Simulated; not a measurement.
```
Ni Si
1.0
     5.33294    0.00000    0.00000
     0.00000    5.33294    0.00000
     0.00000    0.00000    5.33294
Ni Si
4 8
Direct
  0.00000 0.00000 0.00000
  0.50000 0.50000 0.00000
  0.50000 0.00000 0.50000
  0.00000 0.50000 0.50000
  0.75000 0.25000 0.25000
  0.25000 0.75000 0.25000
  0.25000 0.25000 0.75000
  0.75000 0.75000 0.75000
  0.25000 0.25000 0.25000
  0.75000 0.75000 0.25000
  0.75000 0.25000 0.75000
  0.25000 0.75000 0.75000
```

Space group Fm-3m; computed pressure about 6 GPa in this cell; the program warned that a starting moment wasn't kept; spin-polarised, but the moments vanished.

Computed with an electronic-structure code, Kohn-Sham DFT of a periodic cell, PBEsol, built-in PAW.

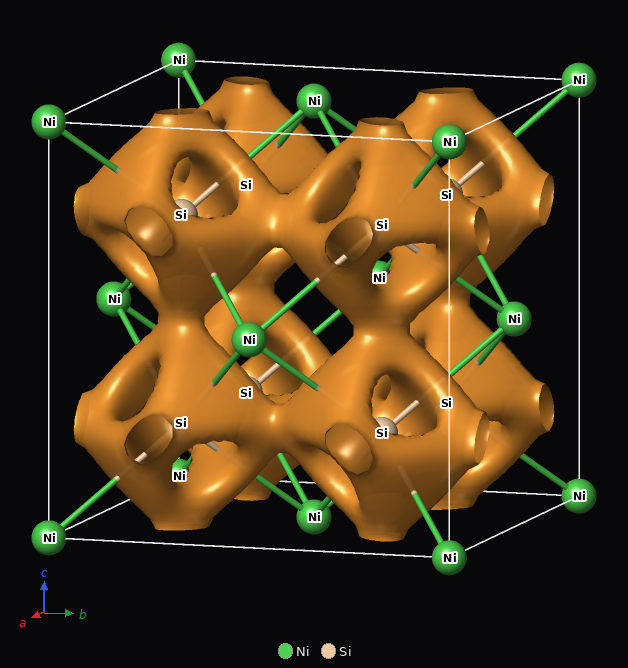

Si$_{2}$Ni. Isosurface of the electron localisation function at 0.6 (orange), seen slightly off an axis. Only the valence region is drawn (cores and ρ < 0.01 e/Å³ removed). Sticks mark near contacts.

Core electrons are frozen (PAW), and the valence fields are smoothed inside the atomic spheres.

> Describe the localisation domains.

At this value the surface marks out one network that runs through the whole crystal, counted in one cell of 12 atoms. Any copies at cell faces, edges or corners count once. Along the contacts the grid gives the following. Si–Ni (2.31 Å): the ELF peaks at about 0.75 in the valence shell of Si, 0.9 Å from its nucleus, and is about 0.50 at the midpoint.

> Metal or insulator at this level of theory?

It has no gap at the Fermi level in this calculation.

A run of the PBEsol single point behind this (3 atoms in its input) took 11 s (wall time) on one thread of Intel Xeon at 2.3 GHz, with a peak memory of 0.39 GiB. Launch command: `dft run input.yaml --threads 1 --pin off --max-ram 3584MiB --backend cpu --events-out ev --progress --plain --runs-dir out`. The host was shared with other jobs. The program was a development build.
